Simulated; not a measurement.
# Si2N2O: convergence and cost, part 3 of 4

Aim, for Si2N2O: relax the cell with several choices of functional.

DFT PBE, scalar-relativistic, plane waves, PAW for the base; runs at other levels say so in their headings and inputs. Earlier steps stand in the parts before. Steps at another level of theory say so in their titles or inputs.

### Step 5. Relaxation, functional: PBE

input.yaml

```yaml
crystal:
  lattice:
    - [4.4345, -2.7465, 0.0]
    - [4.4345, 2.7465, 0.0]
    - [0.0, 0.0, 4.849]
  atoms:
    - { symbol: Si, position: [0.0278, 0.3338, 0.269] }
    - { symbol: Si, position: [0.9722, 0.6662, 0.769] }
    - { symbol: Si, position: [0.6662, 0.9722, 0.269] }
    - { symbol: Si, position: [0.3338, 0.0278, 0.769] }
    - { symbol: "N", position: [0.0913, 0.3441, 0.624] }
    - { symbol: "N", position: [0.9087, 0.6559, 0.124] }
    - { symbol: "N", position: [0.6559, 0.9087, 0.624] }
    - { symbol: "N", position: [0.3441, 0.0913, 0.124] }
    - { symbol: O, position: [0.7875, 0.2125, 0.23] }
    - { symbol: O, position: [0.2125, 0.7875, 0.73] }
basis:
  ecutwfc: 420
kpoints:
  mp_grid: { grid: [6, 6, 6] }
hamiltonian:
  xc: pbe
scf:
  occupations: { method: gaussian, width: 0.02 }
output:
  forces: true
  stress: true
  eigenvalues: true
  write_density: true
  write_potential: true
  elf: true
  volumetric_format: npy
relax:
  adjacent_minimum: "off"
  f_tol: 0.01
  max_steps: 60
  cell: { stress_tol: 0.05 }
```

Command:

```bash
$ dft run input.yaml --threads 2 --pin off --max-ram 5120MiB --backend cpu --events-out ev --progress --plain --runs-dir out
```

What it wrote:

```text
Warning: RAYON_NUM_THREADS=2 ignored (pool sized by the plan → 2); use --threads N
Engine: dft, x86_64-unknown-linux-gnu
Pseudopotentials: kind: paw
Pseudopotential: Si, paw, valence charge 4, recommended cutoff 420 eV (normal), Si.paw
Pseudopotential: N, paw, valence charge 5, recommended cutoff 420 eV (normal), N.paw
Pseudopotential: O, paw, valence charge 6, recommended cutoff 420 eV (normal), O.paw
Functional definition: PBE
  parameter kappa = 0.804
  parameter beta = 0.06672455060314922
  exchange = pbe_x(kappa = kappa, mu = beta*pi^2/3)
  correlation = pbe_c(beta = beta)
Crystal: 10 atoms, lattice volume = 118.115 Å³
Basis set: ecut = 420 eV, 2291 PW (Γ), exchange–correlation on 72×72×72 points (8 copies of the dense FFT grid, shifted against one another)
Bands: 34, of which v1, the nominal top of the filled ones, is band 24 counted from 1 (23 counted from 0)
Symmetry: 4 space group operations
Space group: Cmc21 (ITA 36), of the structure as read, at distance tolerance 4.9e-5 Å
k-points: 52 of 216 (time reversal used)
Non-local potential: Si, projectors of the file, l = 0: 2, l = 1: 2, l = 2: 2
Non-local potential: N, projectors of the file, l = 0: 2, l = 1: 2, l = 2: 1
Non-local potential: O, projectors of the file, l = 0: 2, l = 1: 2, l = 2: 1
PAW form: soft (Blöchl's): semilocal exchange-correlation on the pseudo side does not see the compensation charge
PAW one-centre angular grid: Si, 110 points (default); XC on 64 Gauss nodes
PAW one-centre angular grid: N, 110 points (default); XC on 64 Gauss nodes
PAW one-centre angular grid: O, 110 points (default); XC on 64 Gauss nodes
Initial density: superposition of atomic densities (neutral atoms: chi_scale 0, normalization atom), corrected by the library's trained network
Initial wavefunctions: pseudopotential atomic-orbital guess
Functional: x = pbe(κ = 0.804, μ = 0.2195149727645171), c = pbe(β = 0.06672455060314922)
SCF iter   1: F=—  HF=-5224.965660 eV  |F-HF|=—  |Δ(HF+E_count)|=         —  Δρ=1.92e-3  dr2=2.15e-3  ethr=1.77e-3  ⟨swp⟩=7.3  Hψ=9701  notcnv=0  defer=9
preconditioner: auto → Resta (q_TF=auto, 2.348 Å⁻¹)  ε∞=3.5  [insulator: Δε(μ)=5.187 eV  Ē_g=15.077 eV  σ=0.020 eV  W_gap=1.00  n_scr=22 (ndim 8)  ℏωp=23.7 eV  f_vac=0.097  D(μ)=0.00/eV (n_scr^D=0)  ε∞_Penn≈3.5]
SCF iter   2: F=—  HF=-5224.967219 eV  |F-HF|=—  |Δ(HF+E_count)|=   1.56e-3  Δρ=9.91e-4  dr2=4.23e-4  ethr=4.49e-6  ⟨swp⟩=2.3  Hψ=3807  notcnv=0  defer=168
SCF iter   3: F=—  HF=-5224.967747 eV  |F-HF|=—  |Δ(HF+E_count)|=   5.28e-4  Δρ=3.97e-4  dr2=9.09e-5  ethr=8.82e-7  ⟨swp⟩=2.9  Hψ=3099  notcnv=0  defer=168
SCF iter   4: F=—  HF=-5224.967926 eV  |F-HF|=—  |Δ(HF+E_count)|=   1.79e-4  Δρ=6.26e-5  dr2=2.92e-6  ethr=1.89e-7  ⟨swp⟩=2.0  Hψ=2868  notcnv=0  defer=168
SCF iter   5: F=—  HF=-5224.967928 eV  |F-HF|=—  |Δ(HF+E_count)|=   2.25e-6  Δρ=2.48e-5  dr2=5.45e-7  ethr=6.09e-9  ⟨swp⟩=2.0  Hψ=2833  notcnv=0  defer=168
SCF iter   6: F=-5224.967930 eV  HF=-5224.967929 eV  |F-HF|=1.37e-7  |Δ(HF+E_count)|=   1.03e-6  Δρ=9.11e-6  dr2=8.98e-8  ethr=2.08e-10  ⟨swp⟩=13.6  Hψ=13857  notcnv=0
SCF 1 converged in 6 iterations: F = -5224.967930 eV  dr2 = 8.98e-8
relax step   1: F+E_penalty+E_count = -5224.96792958 eV  Δ(F+E_penalty+E_count) = +0.000e0 eV  max|allowed force component| = 1.685e0 eV/Å  Δτ_max = 0.0000 Å  P = +6.331 GPa  Ω = 118.115 Å³  (6 SCF iters, dr2 threshold 1.00e-7 eV, accepted)
Crystal: 10 atoms, lattice volume = 119.933 Å³
Basis set: ecut = 420 eV, 2319 PW (Γ), exchange–correlation on 72×72×72 points (8 copies of the dense FFT grid, shifted against one another)
Initial density: handed on by an earlier stage of this run
Initial wavefunctions: those handed on with the density
iter 1 solved again at ethr=5.83e-5 eV; its pass at ethr=3.10e-3 eV (dr2=2.80e-2 eV) is discarded
SCF iter   1: F=—  HF=-5225.160811 eV  |F-HF|=—  |Δ(HF+E_count)|=         —  Δρ=5.17e-3  dr2=2.90e-2  ethr=5.83e-5  ⟨swp⟩=2.8  Hψ=9000  notcnv=0
preconditioner: auto → Resta (q_TF=auto, 2.342 Å⁻¹)  ε∞=3.5  [insulator: Δε(μ)=5.021 eV  Ē_g=14.958 eV  σ=0.020 eV  W_gap=1.00  n_scr=22 (ndim 8)  ℏωp=23.5 eV  f_vac=0.104  D(μ)=0.00/eV (n_scr^D=0)  ε∞_Penn≈3.5]
SCF iter   2: F=—  HF=-5225.152416 eV  |F-HF|=—  |Δ(HF+E_count)|=   8.39e-3  Δρ=1.75e-3  dr2=3.01e-3  ethr=5.83e-5  ⟨swp⟩=2.2  Hψ=3201  notcnv=0
SCF iter   3: F=—  HF=-5225.151726 eV  |F-HF|=—  |Δ(HF+E_count)|=   6.90e-4  Δρ=7.15e-4  dr2=5.47e-4  ethr=6.27e-6  ⟨swp⟩=2.0  Hψ=2886  notcnv=0
SCF iter   4: F=—  HF=-5225.151768 eV  |F-HF|=—  |Δ(HF+E_count)|=   4.18e-5  Δρ=1.84e-4  dr2=4.73e-5  ethr=1.14e-6  ⟨swp⟩=2.1  Hψ=3016  notcnv=0
SCF iter   5: F=—  HF=-5225.151777 eV  |F-HF|=—  |Δ(HF+E_count)|=   9.39e-6  Δρ=1.13e-4  dr2=1.20e-5  ethr=9.85e-8  ⟨swp⟩=2.0  Hψ=2999  notcnv=0
SCF iter   6: F=-5225.151781 eV  HF=-5225.151780 eV  |F-HF|=7.84e-7  |Δ(HF+E_count)|=   2.69e-6  Δρ=2.01e-5  dr2=5.34e-7  ethr=2.08e-9  ⟨swp⟩=10.6  Hψ=15002  notcnv=0
SCF 2 converged in 6 iterations: F = -5225.151781 eV  dr2 = 5.34e-7
relax step   2: F+E_penalty+E_count = -5225.15178071 eV  Δ(F+E_penalty+E_count) = -1.839e-1 eV  max|allowed force component| = 9.481e-1 eV/Å  Δτ_max = 0.0170 Å  P = +2.974 GPa  Ω = 119.933 Å³  energy of the carried Pulay correction = -5.337e-3 eV  (6 SCF iters, dr2 threshold 1.00e-6 eV, accepted)
Crystal: 10 atoms, lattice volume = 121.740 Å³
Basis set: ecut = 420 eV, 2367 PW (Γ), exchange–correlation on 72×72×72 points (8 copies of the dense FFT grid, shifted against one another)
iter 1 solved again at ethr=9.14e-5 eV; its pass at ethr=3.10e-3 eV (dr2=4.39e-2 eV) is discarded
SCF iter   1: F=—  HF=-5225.289791 eV  |F-HF|=—  |Δ(HF+E_count)|=         —  Δρ=6.57e-3  dr2=4.51e-2  ethr=9.14e-5  ⟨swp⟩=2.7  Hψ=9492  notcnv=0
preconditioner: auto → Resta (q_TF=auto, 2.336 Å⁻¹)  ε∞=3.5  [insulator: Δε(μ)=4.860 eV  Ē_g=14.880 eV  σ=0.020 eV  W_gap=1.00  n_scr=22 (ndim 8)  ℏωp=23.3 eV  f_vac=0.107  D(μ)=0.00/eV (n_scr^D=0)  ε∞_Penn≈3.5]
SCF iter   2: F=—  HF=-5225.276101 eV  |F-HF|=—  |Δ(HF+E_count)|=   1.37e-2  Δρ=2.61e-3  dr2=6.93e-3  ethr=9.14e-5  ⟨swp⟩=2.2  Hψ=3168  notcnv=0
SCF iter   3: F=—  HF=-5225.274032 eV  |F-HF|=—  |Δ(HF+E_count)|=   2.07e-3  Δρ=8.74e-4  dr2=7.99e-4  ethr=1.44e-5  ⟨swp⟩=2.9  Hψ=3374  notcnv=0
SCF iter   4: F=—  HF=-5225.274051 eV  |F-HF|=—  |Δ(HF+E_count)|=   1.89e-5  Δρ=2.43e-4  dr2=8.01e-5  ethr=1.66e-6  ⟨swp⟩=2.2  Hψ=2660  notcnv=0
SCF iter   5: F=—  HF=-5225.274074 eV  |F-HF|=—  |Δ(HF+E_count)|=   2.30e-5  Δρ=1.61e-4  dr2=2.28e-5  ethr=1.67e-7  ⟨swp⟩=2.0  Hψ=2842  notcnv=0
SCF iter   6: F=-5225.274075 eV  HF=-5225.274074 eV  |F-HF|=1.14e-6  |Δ(HF+E_count)|=   6.30e-7  Δρ=3.04e-5  dr2=8.48e-7  ethr=2.08e-9  ⟨swp⟩=10.6  Hψ=14957  notcnv=0
SCF 3 converged in 6 iterations: F = -5225.274075 eV  dr2 = 8.48e-7
relax step   3: F+E_penalty+E_count = -5225.27407549 eV  Δ(F+E_penalty+E_count) = -1.223e-1 eV  max|allowed force component| = 3.154e-1 eV/Å  Δτ_max = 0.0251 Å  P = +0.137 GPa  Ω = 121.740 Å³  energy of the carried Pulay correction = -1.056e-2 eV  (6 SCF iters, dr2 threshold 1.00e-6 eV, accepted)
[... 11 lines left out ...]
relax step   4: F+E_penalty+E_count = -5225.28332625 eV  Δ(F+E_penalty+E_count) = -9.251e-3 eV  max|allowed force component| = 6.906e-2 eV/Å  Δτ_max = 0.0356 Å  P = -0.537 GPa  Ω = 121.951 Å³  energy of the carried Pulay correction = -1.117e-2 eV  (6 SCF iters, dr2 threshold 1.00e-6 eV, accepted)
[... 10 lines left out ...]
relax step   5: F+E_penalty+E_count = -5225.28877084 eV  Δ(F+E_penalty+E_count) = -5.445e-3 eV  max|allowed force component| = 2.233e-2 eV/Å  Δτ_max = 0.0095 Å  P = +0.080 GPa  Ω = 121.650 Å³  energy of the carried Pulay correction = -1.030e-2 eV  (5 SCF iters, dr2 threshold 1.00e-6 eV, accepted)
[... 8 lines left out ...]
relax step   6: F+E_penalty+E_count = -5225.28895105 eV  Δ(F+E_penalty+E_count) = -1.802e-4 eV  max|allowed force component| = 1.340e-2 eV/Å  Δτ_max = 0.0029 Å  P = +0.056 GPa  Ω = 121.625 Å³  energy of the carried Pulay correction = -1.023e-2 eV  (4 SCF iters, dr2 threshold 9.58e-8 eV, accepted)
[... 9 lines left out ...]
relax step   7: F+E_penalty+E_count = -5225.28907363 eV  Δ(F+E_penalty+E_count) = -1.226e-4 eV  max|allowed force component| = 7.878e-4 eV/Å  Δτ_max = 0.0042 Å  P = +0.000 GPa  Ω = 121.603 Å³  energy of the carried Pulay correction = -1.017e-2 eV  (5 SCF iters, dr2 threshold 3.48e-8 eV, accepted)
[... 10 lines left out ...]
relax step   8: F+E_penalty+E_count = -5225.30085543 eV  Δ(F+E_penalty+E_count) = -1.178e-2 eV  max|allowed force component| = 7.169e-4 eV/Å  Δτ_max = 0.0000 Å  P = +0.171 GPa  Ω = 121.603 Å³  stress off target by 1.88e-1 GPa  SCF on the basis re-selected at this cell (its energy is not comparable with the rows above)  (6 SCF iters)
[... 10 lines left out ...]
relax step   9: F+E_penalty+E_count = -5225.30048518 eV  Δ(F+E_penalty+E_count) = +3.702e-4 eV  max|allowed force component| = 5.543e-3 eV/Å  Δτ_max = 0.0033 Å  P = -0.012 GPa  Ω = 121.758 Å³  energy of the carried Pulay correction = -4.510e-4 eV  (5 SCF iters, dr2 threshold 8.81e-8 eV, accepted)
iter 1 solved again at ethr=2.78e-7 eV; its pass at ethr=3.10e-3 eV (dr2=1.33e-4 eV) is discarded
SCF iter   1: F=—  HF=-5225.300981 eV  |F-HF|=—  |Δ(HF+E_count)|=         —  Δρ=1.52e-5  dr2=9.93e-8  ethr=2.78e-7  ⟨swp⟩=4.1  Hψ=14834  notcnv=0
eigensolver tolerance schedule: the retry pair's looser diagonalisation over-reported the residual by 1341.55 of it (diagonalisation noise at 0.14 of the residual, at the tolerance the schedule requests for it); recorded, not acted on — ethr = c·dr2/N_el stays at c = 1.0e-1
preconditioner: auto → Resta (q_TF=auto, 2.336 Å⁻¹)  ε∞=3.5  [insulator: Δε(μ)=4.907 eV  Ē_g=14.881 eV  σ=0.020 eV  W_gap=1.00  n_scr=22 (ndim 8)  ℏωp=23.3 eV  f_vac=0.103  D(μ)=0.00/eV (n_scr^D=0)  ε∞_Penn≈3.5]
SCF iter   2: F=—  HF=-5225.300996 eV  |F-HF|=—  |Δ(HF+E_count)|=   1.56e-5  Δρ=6.47e-6  dr2=1.69e-8  ethr=2.07e-10  ⟨swp⟩=3.0  Hψ=4034  notcnv=0
SCF iter   3: F=—  HF=-5225.300997 eV  |F-HF|=—  |Δ(HF+E_count)|=   4.71e-7  Δρ=2.84e-6  dr2=5.74e-9  ethr=3.52e-11  ⟨swp⟩=2.2  Hψ=2710  notcnv=0
SCF iter   4: F=—  HF=-5225.300997 eV  |F-HF|=—  |Δ(HF+E_count)|=   8.98e-8  Δρ=7.82e-7  dr2=7.08e-10  ethr=1.19e-11  ⟨swp⟩=2.1  Hψ=2642  notcnv=0
SCF iter   5: F=-5225.300997 eV  HF=-5225.300997 eV  |F-HF|=1.22e-9  |Δ(HF+E_count)|=  4.73e-11  Δρ=3.26e-7  dr2=8.72e-11  ethr=1.00e-12  ⟨swp⟩=5.4  Hψ=9810  notcnv=0
SCF 10 converged in 5 iterations: F = -5225.300997 eV  dr2 = 8.72e-11
relax step  10: F+E_penalty+E_count = -5225.30099665 eV  Δ(F+E_penalty+E_count) = -5.115e-4 eV  max|allowed force component| = 5.522e-3 eV/Å  Δτ_max = 0.0000 Å  P = -0.009 GPa  Ω = 121.758 Å³  stress off target by 4.37e-2 GPa  SCF on the basis re-selected at this cell (its energy is not comparable with the rows above)  (5 SCF iters)
basis re-selected at this cell: Δ(F+E_penalty+E_count) = -5.115e-4 eV, ΔP = +0.004 GPa vs the last step (what re-selecting the basis moved, of the pressure what is left beyond the Pulay correction that the steps carried, after the strain that the cell walked since its last selection, with what the two solves' SCF thresholds leave and, on support functions, any second-order correction that the steps lacked; it is no measure of the basis error at this ecutwfc). This SCF's stress stands 4.37e-2 GPa from its target on what of the cell is left free (relax.cell.stress_tol is 5.00e-2 GPa) and its largest allowed force component is 5.52e-3 eV/Å (relax.f_tol is 1.00e-2 eV/Å): within both
SCF converged after 5 iterations
Free energy (F): -5225.300997 eV
Harris-Foulkes:  -5225.300997 eV  (|F-HF|=1.22e-9)
Internal energy: -5225.300997 eV  (E = F + TS)
E sigma→0 (E₀):  -5225.300997 eV
Fermi energy:    7.666591 eV
--- Per-component energies (eV) ---
  E_band       = -90.917307
  E_kinetic    = 1074.513107
  E_local      = -2286.895328  (includes V_loc(G=0)·N_el)
  E_nonlocal   = 373.934940
  E_hartree    = 801.052020
  E_xc         = -616.500218
  E_vxc        = -691.424792  (∫ρ·V_xc dr)
  E_paw        = -2881.031183  (= ΣΔE_a)
  E_vpaw       = -163.154988  (= ΣTr[D̂ρ^β])
  E_aug_tail   = 0.005510  (compensation charges beyond the density's cutoff)
  E_ewald      = -1690.379845
  E_smearing   = -0.000000  (= −TS)
  E_closure    = -0.000000  (closes the sum)
  Σ components = -5225.300997   (vs F -5225.300997, Δ=0.00e0)
--- Forces (eV/Å), atoms counted from 1 ---
  atom   1  Si    -0.00552170     0.00182049    -0.00111150
  atom   2  Si     0.00552170    -0.00182049    -0.00111150
  atom   3  Si     0.00552170     0.00182049    -0.00111150
  atom   4  Si    -0.00552170    -0.00182049    -0.00111150
  atom   5  N      0.00240297     0.00088123     0.00072217
  atom   6  N     -0.00240297    -0.00088123     0.00072217
  atom   7  N     -0.00240297     0.00088123     0.00072217
  atom   8  N      0.00240297    -0.00088123     0.00072217
  atom   9  O     -0.00000000    -0.00122505     0.00078022
  atom  10  O      0.00000000     0.00122505     0.00078022
  max |Σ_I F_I| component: 3.09e-6 eV/Å
--- Stress (GPa, compression-positive) ---
       -0.043650       0.000000       0.000000
        0.000000       0.004596       0.000000
        0.000000       0.000000       0.013341
  P = ⅓ Tr σ = -0.0086 GPa (-0.086 kbar)
--- Band table (eV; the first three rows and the last of 52) ---
  k-point 0: bands = ["-14.0699", "-13.6044", "-10.9457", "-9.2433", "-9.0720", "-9.0076", "-3.8568", "-3.5470", "-3.0183", "-0.8533", "-0.2956", "-0.2624", "0.0380", "0.8079", "1.2093", "1.8709", "2.2256", "3.0088", "3.2222", "3.4856", "3.5070", "4.1646", "4.3893", "5.2132", "10.1200", "11.5026", "11.7364", "12.4857", "13.0210", "13.5219", "13.6169", "13.8651", "14.0606", "14.5377"]
  k-point 1: bands = ["-14.0332", "-13.6299", "-10.8670", "-9.2287", "-9.2077", "-9.0568", "-3.9707", "-3.7553", "-2.6046", "-0.9318", "-0.4038", "-0.2398", "0.4612", "1.0365", "1.1351", "1.7536", "2.2712", "3.0322", "3.1282", "3.2739", "3.4661", "4.1060", "4.4900", "5.1802", "10.4708", "11.5007", "12.0597", "12.4163", "12.6372", "12.7772", "13.0454", "13.9486", "13.9594", "14.9182"]
  k-point 2: bands = ["-13.9369", "-13.7037", "-10.6284", "-9.7220", "-9.1247", "-9.0344", "-4.1926", "-4.1122", "-1.5664", "-0.9464", "-0.5993", "-0.1063", "0.7081", "1.1731", "1.2165", "1.6153", "2.2779", "2.4634", "3.1584", "3.3817", "3.4792", "3.9810", "4.7358", "5.1256", "11.1752", "11.3932", "11.4593", "11.5434", "12.3122", "12.5003", "13.1459", "14.1134", "14.1342", "15.0164"]
  k-point 51: bands = ["-13.6972", "-13.6972", "-10.6180", "-10.6180", "-9.0469", "-9.0469", "-2.8864", "-2.8864", "-2.2351", "-2.2351", "0.3916", "0.3916", "0.5788", "0.5788", "1.5284", "1.5284", "2.1334", "2.1334", "2.9172", "2.9172", "3.6494", "3.6494", "4.5913", "4.5913", "11.1647", "11.1647", "12.1183", "12.1183", "12.9879", "12.9879", "13.2174", "13.2174", "15.1632", "15.1632"]
--- Relaxed structure (8 steps of the walk, 8 accepted, 2 SCFs on fresh bases) ---
  F+E_penalty+E_count = -5225.30099665 eV   max|allowed force component| = 5.522e-3 eV/Å   (the final SCF, on the basis selected at the relaxed cell)
  cell:  # Å, volume = 121.7575 Å³
    - [4.481766148903834, -2.774133382951359, 0.0]
    - [4.481766148903834, 2.774133382951359, 0.0]
    - [0.0, 0.0, 4.89653978880358]
  atoms:
    - { symbol: Si, position: [0.02656146455802108, 0.32738874750343994, 0.2755540442077009] }
    - { symbol: Si, position: [0.9734385354419788, 0.67261125249656, 0.7755540442077009] }
    - { symbol: Si, position: [0.67261125249656, 0.9734385354419788, 0.2755540442077009] }
    - { symbol: Si, position: [0.32738874750343994, 0.02656146455802108, 0.7755540442077009] }
    - { symbol: N, position: [0.09569989399481228, 0.34283267437893034, 0.6198005079316193] }
    - { symbol: N, position: [0.9043001060051878, 0.6571673256210699, 0.11980050793161923] }
    - { symbol: N, position: [0.6571673256210699, 0.9043001060051878, 0.6198005079316193] }
    - { symbol: N, position: [0.34283267437893034, 0.09569989399481228, 0.11980050793161923] }
    - { symbol: O, position: [0.7901398271013638, 0.2098601728986363, 0.22529089572136005] }
    - { symbol: O, position: [0.2098601728986363, 0.7901398271013638, 0.7252908957213603] }
```

It took 3.2 min on 2 threads of Intel Xeon at 2.50GHz (Skylake/Cascade Lake), shared host; peak memory 0.51 GiB.

Step by step:

| step | energy from step 1 (eV/cell) | largest force component (eV/Å) | pressure (GPa) | volume (Å³) |
| --- | --- | --- | --- | --- |
| 1 | 0.0000 | 1.6852 | 6.33 | 118.12 |
| 2 | -0.1839 | 0.9481 | 2.97 | 119.93 |
| 3 | -0.3061 | 0.3154 | 0.14 | 121.74 |
| 4 | -0.3154 | 0.0691 | -0.54 | 121.95 |
| 5 | -0.3208 | 0.0223 | 0.08 | 121.65 |
| 6 | -0.3210 | 0.0134 | 0.06 | 121.63 |
| 7 | -0.3211 | 0.0008 | 0.00 | 121.60 |
| 8 | -0.3329 | 0.0007 | 0.17 | 121.60 |
| 9 | -0.3326 | 0.0055 | -0.01 | 121.76 |
| 10 | -0.3331 | 0.0055 | -0.01 | 121.76 |

Step 1 is the start. Steps 8, 10 each repeat the geometry before them on a plane-wave basis chosen anew, so the energy can jump there without any move.

Lengths and angles in the start's conventional setting:

|  | before | after | change |
| --- | --- | --- | --- |
| a (Å) | 8.869 | 8.964 | +1.1 % |
| b (Å) | 5.493 | 5.548 | +1.0 % |
| c (Å) | 4.849 | 4.897 | +1.0 % |
| volume (Å³/atom) | 11.81 | 12.18 | +3.1 % |
| shortest distance (Å) | 1.647 | 1.639 | -0.5 % |
| space group (0.01 Å) | Cmc2_1 | Cmc2_1 | same |

Forces and stress were held to the start's 4 operations: a distortion of lower symmetry was not tested.

Axes a, b and c in the maps are those of this run's conventional cell (a, b, c = 8.964, 5.548, 4.897 Å).

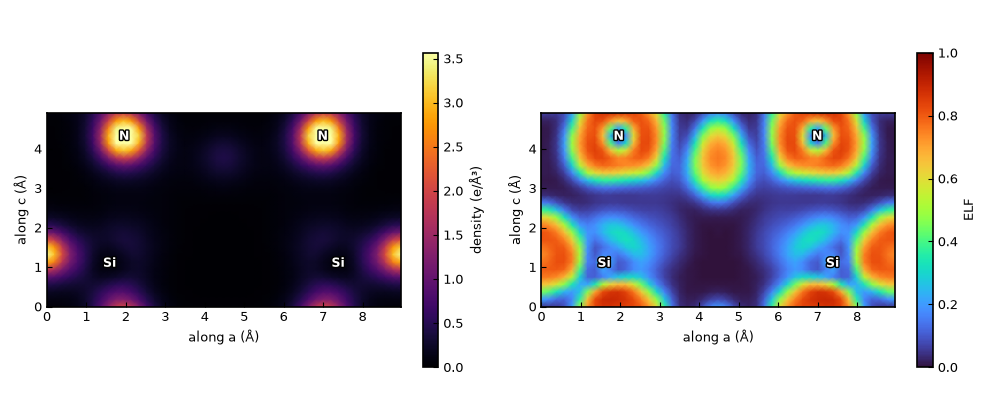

Density (left) and ELF (right) in a lattice plane of the grid's cell (edges 8.96 and 4.90 Å, at 0.124 of the third edge), which holds Si and N. Only atoms in the plane are labelled. Both are smooth fields of the valence electrons: close to the nuclei they are not physical.

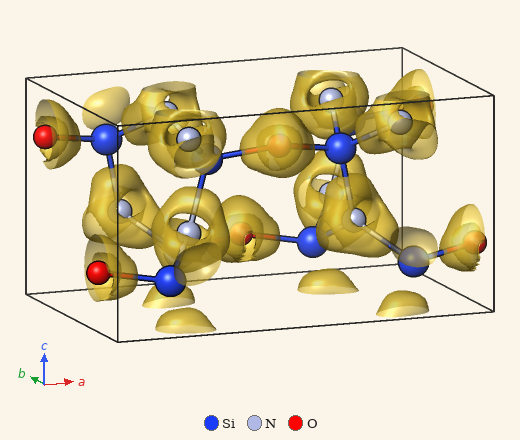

Surface of ELF = 0.80, drawn in one cell.

The highest ELF values outside the cores: 0.90 on the N–Si line, 0.8 Å from N; 0.86 in the shell around O, 0.6 Å from O; 0.86 beside O, off the lines to its neighbours, 0.7 Å from O.

Read-out: -522.5301 eV/atom at zero smearing, volume 12.18 Å³/atom and a gap of 4.91 eV on the mesh.

(Part 3 of 4 ends here.)
